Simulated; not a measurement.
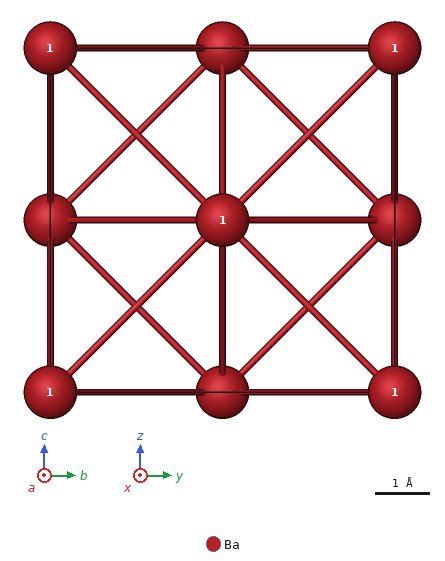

Solid Ba (Fm-3m): the cell is strained in shear in the yz plane, with the atoms kept at their fractional coordinates. x, y and z are the Cartesian axes of the input. The picture shows the reference cell. The picture is a ball-and-stick view of the conventional cell (4 times the calculation's cell), seen along the a axis. Lengths and directions refer to the drawn axes.

All numbers below come from DFT PBE, scalar-relativistic, plane waves, PAW. Settings: plane-wave cutoff 420 eV; k-point mesh 14 × 14 × 14; occupations gaussian; smearing width 0.15 eV; no spin polarisation. Energies (free energies at the smearing named) are counted from the cell as listed in its source, which wasn't relaxed.

```
Ba
1.0
     0.00000    3.23267    3.23267
     3.23267    0.00000    3.23267
     3.23267    3.23267    0.00000
Ba
1
Direct
  0.00000 0.00000 0.00000
```

What energies does the calculation give (the strain: −0.0200, −0.0150, −0.0100, −0.0050, 0.0000, 0.0050, 0.0100, 0.0125, 0.0150, 0.0175, 0.0200)?

```tsv
engineering shear strain	E − E(ref) (meV/atom)
−0.0200	0.71
−0.0150	0.40
−0.0100	0.18
−0.0050	0.04
0.0000	0.00
0.0050	0.04
0.0100	0.18
0.0125	0.28
0.0150	0.40
0.0175	0.54
0.0200	0.71
```

Points that are alike by symmetry were computed once.

Of the computed points the lowest is at the strain 0.00, 0.00 meV/atom. The end points stand at 0.71 meV/atom (−0.02) and 0.71 meV/atom (0.02). The curvature at zero strain, (1/V) d²E/dε², is about 8.4 GPa; it is C₄₄ with clamped ions. The distortion takes the space group from Fm-3m to Immm. At the strain −0.02 the cell of the drawing goes α 90.0° → 91.1°.

As a plot (hollow markers are points alike by symmetry):

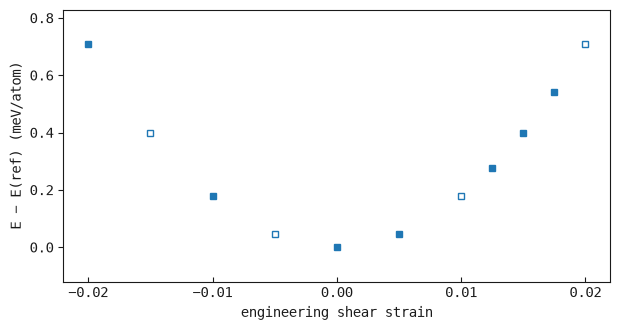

Time and hardware: 7 of the runs behind this (PBE single point) took 3.1 to 14 s of wall time each (median 13 s), on one thread (processor not recorded). The program was a development build.
